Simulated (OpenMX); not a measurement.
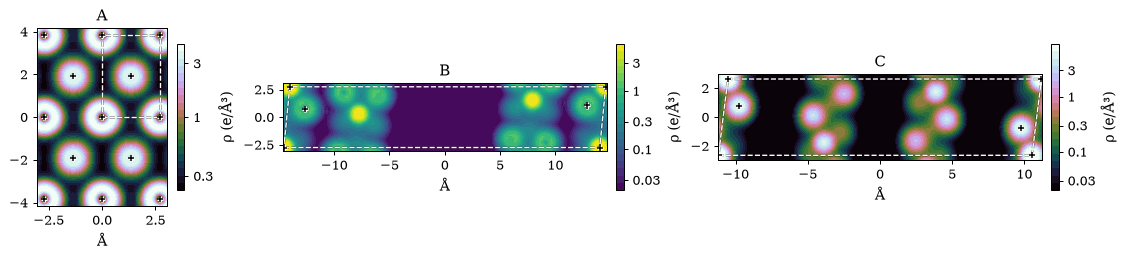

The valence pseudo-density of 3 systems, each on a plane through atoms (crosses mark nuclei in the plane).

The calculation used OpenMX, Kohn-Sham DFT of a periodic cell, PBE, OpenMX 2013 PBE set.

System 1: MoS2, the (111) plane of the conventional cell. Space group P-6m2; a cell that goes back to a database of computed crystals (as listed there, or changed since), not necessarily the ambient phase; not relaxed (largest force 0.7 eV/Å); computed pressure about 3 GPa in this cell.

```cif
data_structure
_symmetry_space_group_name_H-M 'P 1'
_symmetry_Int_Tables_number 1
_cell_length_a 3.1840
_cell_length_b 3.1840
_cell_length_c 28.3873
_cell_angle_alpha 90.000
_cell_angle_beta 90.000
_cell_angle_gamma 120.000
_cell_volume 249.23
loop_
_atom_site_label
_atom_site_type_symbol
_atom_site_fract_x
_atom_site_fract_y
_atom_site_fract_z
_atom_site_occupancy
Mo1 Mo 0.33333 0.66667 0.22816 1
Mo2 Mo 0.33333 0.66667 0.77184 1
Mo3 Mo 0.66667 0.33333 0.00000 1
S1 S 0.66667 0.33333 0.17349 1
S2 S 0.66667 0.33333 0.71719 1
S3 S 0.33333 0.66667 0.94533 1
S4 S 0.66667 0.33333 0.28281 1
S5 S 0.66667 0.33333 0.82651 1
S6 S 0.33333 0.66667 0.05467 1
```

System 2: HfN, the (101) plane of the conventional cell. Space group Pm-3m; a generated structure, not necessarily the stable one; computed pressure about 35 GPa in this cell.

```xyz
2
Lattice="2.7072 0.0000 0.0000 0.0000 2.7072 0.0000 0.0000 0.0000 2.7072" Properties=species:S:1:pos:R:3 pbc="T T T"
Hf    1.3536    1.3536    1.3536
N     0.0000    0.0000    0.0000
```

System 3: TiO2, the (111) plane of the conventional cell. Space group R-3m; a cell that goes back to a database of computed crystals (as listed there, or changed since), not necessarily the ambient phase; not relaxed (largest force 0.8 eV/Å); computed pressure about −6 GPa in this cell.

Q: Match each panel to its system.

A: Panel A is system 2, HfN: the plane holds Hf and N. Hf–N (2.34 Å): the density is about 0.4 e/Å³ at the midpoint. Panel B is system 1, MoS2: the plane holds Mo and S. Mo–S (2.41 Å): ρ at the midpoint is about 0.57 e/Å³. Panel C is system 3, TiO2: the plane holds Ti and O. Ti–O (2.03 Å): ρ is about 0.57 e/Å³ halfway.

Time and hardware: 3 timed runs behind this (PBE single point; inputs of 2 to 9 atoms) took 57 s to 6.3 min of wall time each, on one thread of various Arm Neoverse and Intel Xeon processors. Launch command of the longest: `openmx MoS2.dat -nt 1 > MoS2.std`. The hosts were shared, so the times are rough.
